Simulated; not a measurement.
# Calculations on GeAs

Part 1: Relaxation

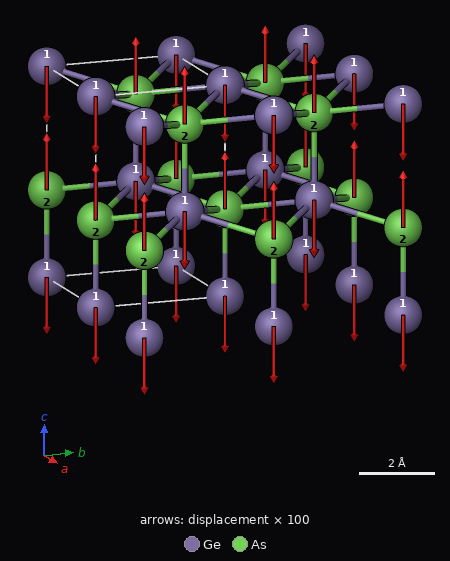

A relaxation of crystalline GeAs (set up in I4mm) (coarse preliminary run). The starting structure is drawn; red arrows show the displacements (the part carried along by the change of the cell is left out), 100 times their true length.

A ball-and-stick model of the conventional cell (2 times the calculation's cell), repeated 2 × 2 × 1 with one cell outlined, seen slightly off an axis. Lengths and directions refer to the drawn axes.

The calculation used DFT PBE, scalar-relativistic, plane waves, PAW. Set-up: plane-wave cutoff 420 eV; k-point mesh 8 × 8 × 8; occupations gaussian; smearing width 0.1 eV; no spin polarisation; cell and atoms relaxed; force threshold 0.05 eV/Å; at most 80 steps.

Question: What did the optimiser do to the structure, and how much energy did it gain?

Answer: The largest moves relative to the cell, 0.016 Å, are those of Ge1 and As2. As2 goes along +c. By element the largest moves are As 0.016 Å, Ge 0.016 Å. The volume changes by +5.0 %, with a = b 3.715 → 3.745 Å (+0.8 %), c 5.832 → 6.026 Å (+3.3 %). Among the contacts that change: Ge1–As2 2.414 → 2.527 Å, Ge1–As2 (another image) 2.674 → 2.692 Å. The space group stays I4mm (No. 107). After 2 accepted moves (3 points after the start) the energy has fallen by 47.8 meV per cell of the calculation. The largest force component goes from 0.66 to 0.016 eV/Å. Pressure: 3.82 GPa at the start and −0.11 GPa at the end. At 1 point the geometry stayed and the basis and grid were re-selected for the new cell (energy shift of 0.4 meV per cell of the calculation at most each time). The run took roughly 19 core-seconds on a shared host.

Part 2: Relaxation

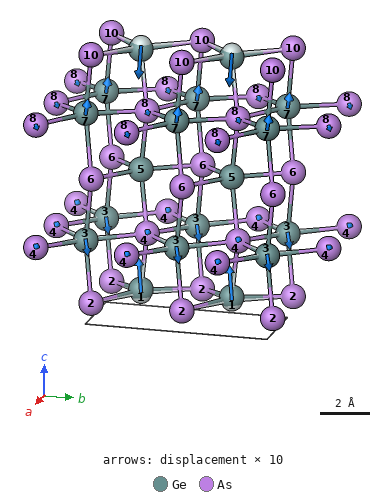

This is a relaxation of a slab of composition GeAs (cut from the I4mm phase). The starting structure is drawn faded, the final one solid; blue arrows show the displacements, 10 times their true length.

Style: ball-and-stick. Shown: the 1 × 2 repeat of the cell, outlined in the plane, without the vacuum, slightly off an axis.

Case: (1 1 0) slab, atoms relaxed. The slab is the (1 1 0) face of GeAs.

Level of theory: DFT PBE, scalar-relativistic, plane waves, PAW. (plane-wave cutoff 420 eV; k-point mesh 9 × 9 × 1; occupations gaussian; smearing width 0.1 eV; no spin polarisation; dipole correction; atoms relaxed in a fixed cell; force threshold 0.02 eV/Å; at most 60 steps)

Which element moves most?

Answer. Germanium: up to 0.15 Å, against 0.03 Å for arsenic.

What happened in the run?

Answer. The energy falls by 87.9 meV per cell of the calculation in 3 geometry steps. Largest force component: 0.42 eV/Å at the start, 0.012 eV/Å at the end. The largest moves relative to the layer's centre, 0.15 Å, are those of Ge atoms. By element the largest moves are Ge 0.15 Å, As 0.03 Å. The cell doesn't change. Among the contacts that change: As–Ge 2.685 → 2.569 Å, As–Ge 2.685 → 2.757 Å, As–Ge 2.685 → 2.628 Å, As–Ge 2.528 → 2.502 Å. Among the angles between lasting bonds that change: As–Ge–As 100.6° → 106.0°, Ge–As–Ge 100.6° → 96.0°, Ge–As–Ge 88.1° → 84.5°.

Part 3: A change

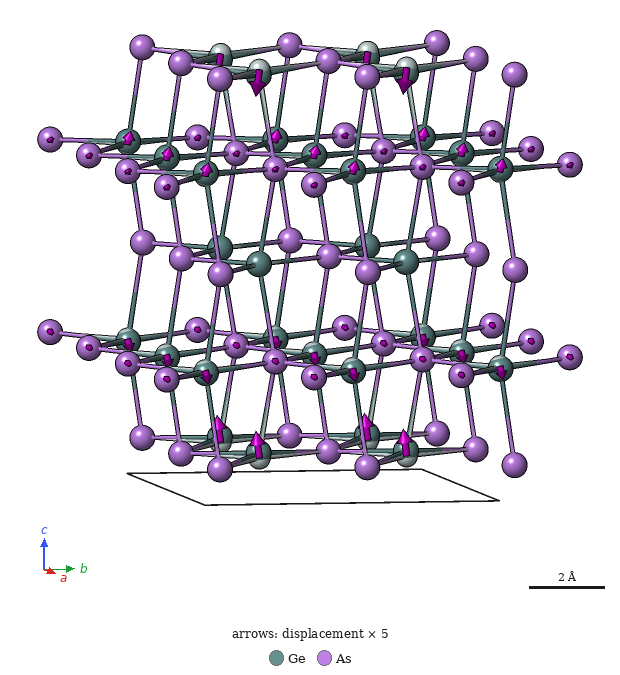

A (1 1 0) slab of GeAs as cut from the relaxed bulk, drawn pale, and a changed version of it, drawn solid. The purple arrows show how the atoms are displaced, magnified 5 times. The picture is a ball-and-stick view of the 2 × 2 repeat of the cell, outlined in the plane, without the vacuum, seen slightly off an axis.

These are results of DFT PBE, scalar-relativistic, plane waves, PAW, not measurements. Set-up: plane-wave cutoff 420 eV; occupations gaussian; smearing width 0.1 eV; no spin polarisation. The k-mesh is chosen for each cell (9×9×13, 9×9×1).

**Describe the change and its computed effect.**

The atoms of the slab are relaxed at the bulk's in-plane cell. The surface energy (mean of the two faces) falls from 0.45 to 0.41 J/m². The top spacing, between the GeAs and GeAs planes, goes from 2.64 to 2.55 Å (−3.4 %), the bottom one (GeAs to GeAs) from 2.64 to 2.55 Å (−3.4 %). The top plane rumples by 0.17 Å. The work function of the top face goes from 4.53 to 4.50 eV. The cell doesn't change. The largest moves relative to the layer's centre, 0.15 Å, are those of Ge atoms. Largest moves by element: Ge 0.15 Å, As 0.03 Å. Near-neighbour distances before and after: As–Ge 2.685 → 2.569 to 2.757 Å, As–Ge 2.528 → 2.502 to 2.533 Å.
